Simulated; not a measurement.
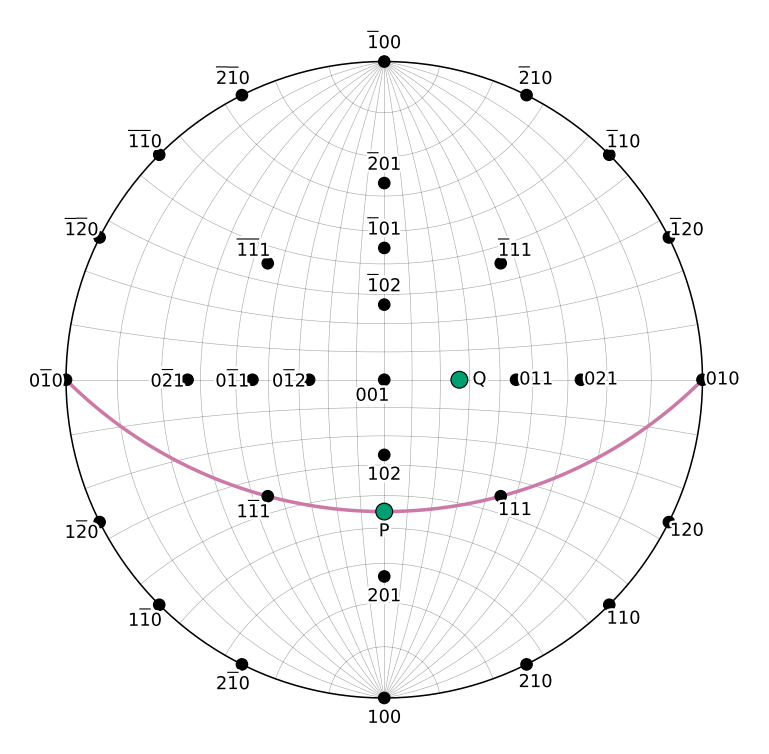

Crystal: SnPt₃, a calculation's input that goes back to an entry of the Crystallography Open Database (an earlier step may have relaxed or displaced it). Stereographic projection of plane normals (upper hemisphere) centred on (0 0 1). Symmetry computed with spglib at a tolerance of 0.002 Å; standard conventional cell.

a = 4.000 Å, b = 4.000 Å, c = 4.000 Å, α = 90.00°, β = 90.00°, γ = 90.00°.

Index the poles marked P, Q.

P is (1 0 1), 45.0° from the centre; Q is (0 1 2), 26.6° from the centre.

Which zone does the coloured great circle trace?

The zone [1 0 −1]: its poles satisfy h − l = 0.

What is the angle between the normals of (−1 −1 0) and (1 0 2), and what are their d_hkl = 1/|g|?

108.4°; d = 2.828 Å and 1.789 Å.

Run time: a run of the PBE single point behind this (4 atoms in its input) took 4.2 s of wall time on 2 threads (processor not recorded). The program was a development build.
